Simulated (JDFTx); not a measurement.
## Wannier calculation, with input and output: InP

The run: wannier calculation of InP (P6₃mc, 4 atoms in the cell). Method and program: Kohn-Sham DFT of a periodic cell, PBE, PseudoDojo-SR-PBE-0.5-standard, no spin polarisation (JDFTx 1.7.0 (patched build)).

The structure derives from a Materials Project entry.

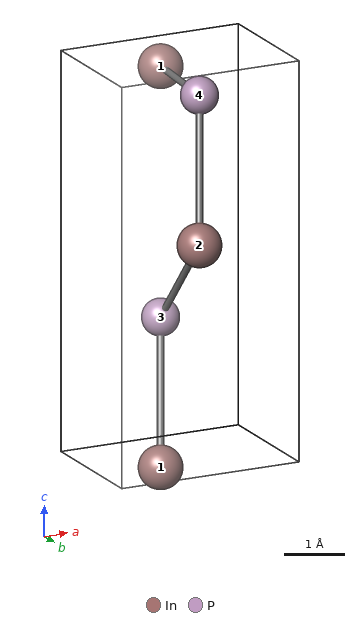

Fig. 1: The structure as given in the input (ball-and-stick view of the cell of the calculation, seen at an oblique angle; atoms are numbered from 1 in the order of the input). Near neighbours in the crystal (not all of them lie inside the picture): In has 4 P at 2.55 to 2.56 Å; P has 4 In at 2.55 to 2.56 Å.

### Results in brief

| quantity | value |
| --- | --- |
| outcome | converged |
| space group (tolerance 0.01 Å) | P6₃mc (186) |
| hardware | 1 thread of Arm Neoverse V1, 24 GiB of memory available, shared host |
| wall time | 2.5 s |
| peak memory | 0.09 GiB |

### Remarks

Points of doubt noted for this run: coarse mesh; may be a local minimum.

### Input file
```
include InP.lattice
coords-type Lattice
include InP.ionpos

ion-species pseudo/In.upf
ion-species pseudo/P.upf
elec-cutoff 35 280
elec-ex-corr gga-PBE
kpoint-folding 5 5 3
elec-smearing Fermi 0.0018374661
elec-n-bands 25
forces-output-coords Cartesian

wannier-initial-state run.$VAR
wannier-dump-name wannier.$VAR
wannier localizationMeasure FiniteDifference bStart 10 saveWfnsRealSpace no
wannier-minimize nIterations 1000 energyDiffThreshold 1e-6
wannier-center Gaussian 0.4496 0.7259 0.4069 1.2
wannier-center Gaussian 0.7554 0.4032 0.9241 1.2
wannier-center Gaussian 0.3442 0.6039 0.3215 1.2
wannier-center Gaussian 0.6497 0.2450 0.8464 1.2
wannier-center Gaussian 0.2760 0.7184 0.3544 1.2
wannier-center Gaussian 0.6181 0.3485 0.8466 1.2
wannier-center Gaussian 0.2677 0.6266 0.4095 1.2
wannier-center Gaussian 0.5215 0.2436 0.9126 1.2
```

Launch command:
```bash
wannier -c 1 -i wannier.in -o wannier.out
```

### The program's output
```
*************** JDFTx 1.7.0 (patched build) ***************

Input parsed successfully to the following command list (including defaults):
[... the input with its defaults ...]

---------- Setting up symmetries ----------

Found 24 point-group symmetries of the bravais lattice
Found 12 space-group symmetries with basis
Applied RMS atom displacement 4.54755e-10 bohrs to make symmetries exact.

---------- Initializing the Grid ----------
R =
[      7.87659     -3.93829            0  ]
[            0      6.82132            0  ]
[            0            0      12.9257  ]
unit cell volume = 694.482
G =
[   0.797704   0.460555         -0  ]
[          0   0.921109          0  ]
[          0         -0     0.4861  ]
Minimum fftbox size, Smin = [  60  60  100  ]
Chosen fftbox size, S = [  60  60  100  ]

---------- Initializing tighter grid for wavefunction operations ----------
R =
[      7.87659     -3.93829            0  ]
[            0      6.82132            0  ]
[            0            0      12.9257  ]
unit cell volume = 694.482
G =
[   0.797704   0.460555         -0  ]
[          0   0.921109          0  ]
[          0         -0     0.4861  ]
Minimum fftbox size, Smin = [  44  44  72  ]
Chosen fftbox size, S = [  48  48  72  ]

---------- Exchange Correlation functional ----------
Initalized PBE GGA exchange.
Initalized PBE GGA correlation.

---------- Setting up pseudopotentials ----------
Width of ionic core gaussian charges (only for fluid interactions / plotting) set to 0

Reading pseudopotential file 'pseudo/In.upf':
  'In' pseudopotential, 'PBE' functional
  Generated using ONCVPSP code by D. R. Hamann
  13 valence electrons, 3 orbitals, 6 projectors, 1001 radial grid points, with lMax = 2
    4D    l: 2   occupation: 10.0   eigenvalue: -0.684392
    5S    l: 0   occupation:  2.0   eigenvalue: -0.301765
    5P    l: 1   occupation:  1.0   eigenvalue: -0.092561
  Core radius for overlap checks: 2.17 bohrs.

Reading pseudopotential file 'pseudo/P.upf':
  'P' pseudopotential, 'PBE' functional
  Generated using ONCVPSP code by D. R. Hamann
  5 valence electrons, 2 orbitals, 6 projectors, 1001 radial grid points, with lMax = 2
    3S    l: 0   occupation:  2.0   eigenvalue: -0.513364
    3P    l: 1   occupation:  3.0   eigenvalue: -0.202372
  Core radius for overlap checks: 1.66 bohrs.

Initialized 2 species with 4 total atoms.

Folded 1 k-points by 5x5x3 to 75 k-points.

---------- Setting up k-points, bands, fillings ----------
Adding inversion symmetry to k-mesh for non-inversion-symmetric unit cell.
Reduced to 10 k-points under symmetry.
Computing the number of bands and number of electrons
Reading initial fillings from 'run.fillings'.
nElectrons:  36.000000   nBands: 25   nStates: 10

----- Setting up reduced wavefunction bases (one per k-point) -----
average nbasis = 6868.333 , ideal nbasis = 6868.426

---------- Setting up ewald sum ----------
Optimum gaussian width for ewald sums = 2.804059 bohr.
Real space sum over 1089 unit cells with max indices [  5  5  4  ]
Reciprocal space sum over 2873 terms with max indices [  6  6  8  ]

---------- Allocating electronic variables ----------
Reading eigenvalues from 'run.eigenvals'.
Initializing wave functions:  reading from 'run.wfns'

----- Initializing Supercell corresponding to k-point mesh -----
Lattice vector linear combinations in supercell:
[   5   0   0  ]
[   0   5   0  ]
[   0   0   3  ]
Supercell lattice vectors:
[  39.3829  -19.6915  0  ]
[  0  34.1066  0  ]
[  0  0  38.7771  ]

---------- Initializing Wannier Function solver ----------

---------- Initializing supercell grid for Wannier functions ----------
Setting up finite difference formula on k-mesh ... found a 8 neighbour formula.
nbasis = 9097 for k = [   0.000   0.000   0.000  ]

Computing initial overlaps ... done.
WannierMinimize: Iter:   0  Omega:  7.590298224417933e+01  |grad|_K:  3.301e+00
WannierMinimize: Iter:   1  Omega:  7.334852198579289e+01  |grad|_K:  2.139e+00  alpha:  4.666e-01  linmin: -5.571e-04
WannierMinimize: Iter:   2  Omega:  7.259392249628128e+01  |grad|_K:  1.114e+00  alpha:  1.000e+00  linmin: -3.859e-03
WannierMinimize: Iter:   3  Omega:  7.242404735213839e+01  |grad|_K:  7.147e-01  alpha:  1.000e+00  linmin: -6.403e-02
WannierMinimize: Iter:   4  Omega:  7.232895232024589e+01  |grad|_K:  6.531e-01  alpha:  1.000e+00  linmin: -6.664e-01
WannierMinimize: Iter:   5  Omega:  7.184089987608387e+01  |grad|_K:  1.082e+00  alpha:  1.000e+00  linmin: -1.758e-01
WannierMinimize: Iter:   6  Omega:  7.123666479359576e+01  |grad|_K:  1.738e+00  alpha:  1.000e+00  linmin: -7.933e-02
WannierMinimize: Iter:   7  Omega:  7.059506014754115e+01  |grad|_K:  1.688e+00  alpha:  1.000e+00  linmin:  2.737e-02
WannierMinimize: Iter:   8  Omega:  7.011374001232022e+01  |grad|_K:  1.540e+00  alpha:  1.000e+00  linmin:  2.843e-02
WannierMinimize: Iter:   9  Omega:  6.978227810383305e+01  |grad|_K:  6.530e-01  alpha:  1.000e+00  linmin: -2.355e-01
[... 38 further cycles ...]
WannierMinimize: Iter:  48  Omega:  6.097627727921430e+01  |grad|_K:  5.652e-03  alpha:  1.000e+00  linmin: -4.086e-01
WannierMinimize: Iter:  49  Omega:  6.097626320830100e+01  |grad|_K:  7.247e-03  alpha:  1.000e+00  linmin: -2.219e-01
WannierMinimize: Iter:  50  Omega:  6.097625303807453e+01  |grad|_K:  1.226e-02  alpha:  1.000e+00  linmin:  9.143e-02
WannierMinimize: Iter:  51  Omega:  6.097624001329594e+01  |grad|_K:  4.412e-03  alpha:  1.000e+00  linmin: -2.887e-01
WannierMinimize: Iter:  52  Omega:  6.097623571390592e+01  |grad|_K:  2.722e-03  alpha:  1.000e+00  linmin: -4.827e-01
WannierMinimize: Iter:  53  Omega:  6.097623266272586e+01  |grad|_K:  2.396e-03  alpha:  1.000e+00  linmin: -2.551e-01
WannierMinimize: Iter:  54  Omega:  6.097623185168989e+01  |grad|_K:  4.653e-03  alpha:  1.000e+00  linmin:  1.711e-01
WannierMinimize: Iter:  55  Omega:  6.097623035777899e+01  |grad|_K:  1.235e-03  alpha:  1.000e+00  linmin: -4.172e-01
WannierMinimize: Iter:  56  Omega:  6.097623009196771e+01  |grad|_K:  8.869e-04  alpha:  1.000e+00  linmin: -5.186e-01
WannierMinimize: Iter:  57  Omega:  6.097622977460544e+01  |grad|_K:  9.325e-04  alpha:  1.000e+00  linmin: -2.738e-01
WannierMinimize: Converged (|Delta Omega|<1.000000e-06 for 2 iters).

Optimum spread:
	Omega:  6.097622977460544e+01
	OmegaI: 5.589856888575237e+01

Centers in lattice coords:
	[ 0.453453 0.546527 0.420011 ] spread: 7.52313 bohr^2
	[ 0.906922 0.453454 0.920013 ] spread: 7.52328 bohr^2
	[ 0.333325 0.66667 0.240491 ] spread: 7.91768 bohr^2
	[ 0.546543 0.453466 0.920013 ] spread: 7.5233 bohr^2
	[ 0.453468 0.906915 0.420014 ] spread: 7.52363 bohr^2
	[ 0.666668 0.333336 0.740496 ] spread: 7.91825 bohr^2
	[ 0.0930871 0.546555 0.420016 ] spread: 7.52367 bohr^2
	[ 0.546533 0.0930777 0.92001 ] spread: 7.52329 bohr^2
Dumping 'wannier.mlwfH' ... done. Relative discarded imaginary part: 3.041526e-08
Done!
```
